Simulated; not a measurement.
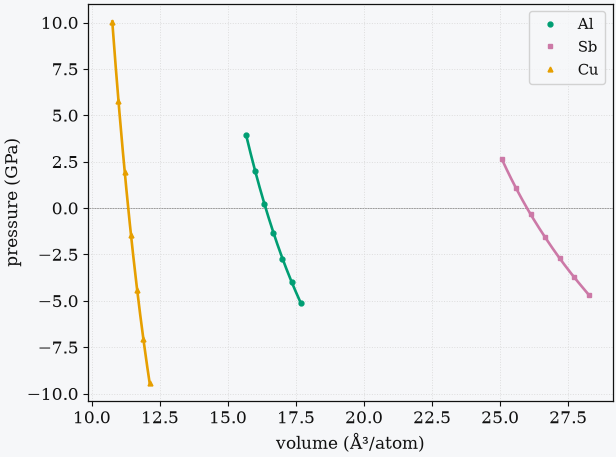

Pressure against volume, with one curve for each element, for Al, Cu and Sb (all in space group P6_3/mmc (No. 194)).

Settings that differ: Al: k mesh 11×11×6; Sb: k mesh 9×9×5; Cu: k mesh 12×12×7.

The fitted equilibrium volumes, smallest first, are Cu 11.336, Al 16.382, Sb 25.990 Å³/atom. The fitted bulk moduli, smallest first, are Sb 66.2, Al 79.7, Cu 165.8 GPa. For Al, the pressure falls from 3.92 GPa at volume 15.67 Å³/atom to −5.10 GPa at 17.67 Å³/atom, and changes sign near 16.39 Å³/atom. For Sb, the pressure falls from 2.66 GPa at volume 25.05 Å³/atom to −4.67 GPa at 28.25 Å³/atom, and changes sign near 25.99 Å³/atom. For Cu, the pressure falls from 10.05 GPa at volume 10.75 Å³/atom to −9.42 GPa at 12.12 Å³/atom, and changes sign near 11.34 Å³/atom.

How it was computed, with an electronic-structure code: all-electron LAPW DFT, no spin polarisation; energies at scaled volumes of the given cell, shape and fractions fixed, counted from the fit's minimum, third-order Birch-Murnaghan fit. Level: PBEsol.

- occupations: Fermi–Dirac
- smearing width: 0.05 eV
- potentials: all electron LAPW, scalar relativistic

Note: the atomic fractions, and in a volume scan the shape, are frozen while scaling, which makes layered, chain and framework solids too stiff.

Cost: 3 timed runs behind this (PBEsol equation of state; inputs of 2 atoms) needed 28 to 73 s of wall time each, on one thread of various AMD EPYC and Intel Xeon processors. The hosts were shared, and the program was a development build.
